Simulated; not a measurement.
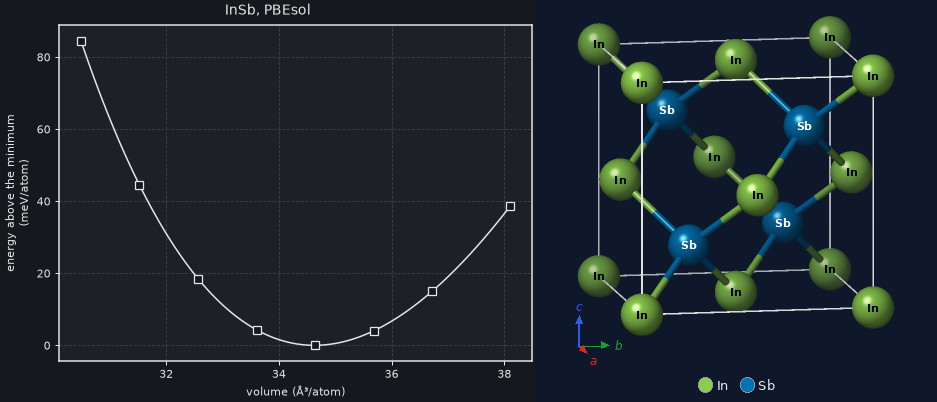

Plotted: energy above the minimum against volume for InSb, space group F-43m (No. 216). The conventional cell is drawn beside the plot.

Structure:
```yaml
crystal:
  lattice:
    - [0.00000, 3.25993, 3.25993]
    - [3.25993, 0.00000, 3.25993]
    - [3.25993, 3.25993, 0.00000]
  atoms:
    - { symbol: In, position: [0.00000, 0.00000, 0.00000] }
    - { symbol: Sb, position: [0.25000, 0.25000, 0.25000] }
```

How it was computed, with an electronic-structure code: third-order Birch-Murnaghan fit to density functional energies at scaled volumes of the given relaxed cell, shape and atoms relaxed at each volume (as far as symmetry leaves them free); energies count from the fitted minimum; plane waves with PAW datasets, Γ-centred k mesh. Level: PBEsol, no spin polarisation.

- wave cutoff: 420 eV
- k mesh: 12×12×12
- occupations: Gaussian
- smearing width: 0.1 eV

From this curve and the settings, what does the calculation give for the pressure and gap on the k mesh at the same points?

The pressure falls from 7.40 GPa at volume 30.486 Å³/atom to −3.25 GPa at 38.108 Å³/atom, and changes sign near 34.6 Å³/atom. The gap on the k mesh is closed at 6 of the 8 points and is largest, 0.365 eV, at 30.486 Å³/atom.

```csv
volume (Å³/atom),pressure (GPa),gap on the k mesh (eV)
30.486,7.40,0.365
31.526,5.03,0.166
32.565,3.05,0.000
33.604,1.38,0.000
34.644,-0.02,0.000
35.683,-1.19,0.000
36.722,-2.18,0.000
38.108,-3.25,0.000
```

Note: a crossing between the sampled k points may be missed; the gap is small or closes, and spin-orbit coupling could change it.

Wall times with 2 atoms in the input, where recorded: PBEsol single point (7 runs), 8.3 to 17 s each on one thread of Intel Xeon Platinum 8259CL (Skylake/Cascade Lake); PBEsol cell relaxation, 41 s on one thread of Arm Neoverse V1. Launch command of the longest: `dft run input.yaml --threads 1 --pin off --max-ram 4096MiB --backend cpu --events-out ev --progress --plain --runs-dir out`. Each time covers all that its run computed. The hosts were shared with other jobs. The program was a development build.
